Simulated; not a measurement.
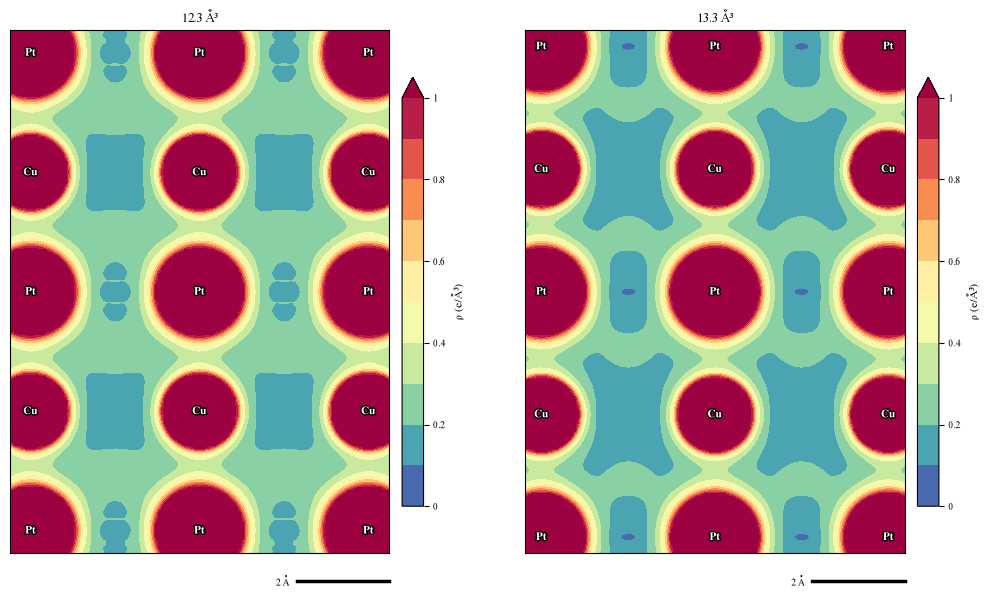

Cu3Pt. The valence electron density of cells scaled evenly to different volumes (given per atom above each panel), on the (110) plane of each (indices in the axes of the cell below), at one length scale and on one colour scale.

The calculation used Kohn-Sham DFT of a periodic cell, LDA, built-in PAW.

The largest cell:

```cif
data_structure
_symmetry_space_group_name_H-M 'P 1'
_symmetry_Int_Tables_number 1
_cell_length_a 3.7588
_cell_length_b 3.7588
_cell_length_c 3.7588
_cell_angle_alpha 90.000
_cell_angle_beta 90.000
_cell_angle_gamma 90.000
_cell_volume 53.11
loop_
_atom_site_label
_atom_site_type_symbol
_atom_site_fract_x
_atom_site_fract_y
_atom_site_fract_z
_atom_site_occupancy
Pt1 Pt 0.00000 0.00000 0.00000 1
Cu1 Cu 0.50000 0.50000 0.00000 1
Cu2 Cu 0.50000 0.00000 0.50000 1
Cu3 Cu 0.00000 0.50000 0.50000 1
```

| volume (Å³/atom) | Cu–Pt contact in the plane (Å) | ρ at its midpoint (e/Å³) | pressure (GPa) | 
| --- | --- | --- | --- |
| 12.26 | 2.588 | 0.392 | −4.9 | 
| 12.51 | 2.606 | ? | ? | 
| 13.28 | 2.658 | 0.344 | −17.4 | 

Question: What values belong in the row with question marks?

Answer: Over the known rows ln ρ falls by 1.87 per Å of Cu–Pt distance (the line through the two), which gives 0.379 e/Å³ at 2.606 Å; the calculation gives 0.379 e/Å³. For the pressure, a straight line in volume between the neighbouring rows gives −8.0 GPa; the calculation gives −8.7, lower because pressure rises ever faster on compression.

Cost: 3 timed runs behind this (LDA single point; inputs of 4 atoms) took 3.6 to 4.6 s of wall time each, on one thread of Intel Xeon at 2.3 GHz. Launch command: `dft run input.yaml --threads 1 --pin off --max-ram 3584MiB --backend cpu --events-out ev --progress --plain --runs-dir out`. The hosts were shared, so the times are rough. The program was a development build.
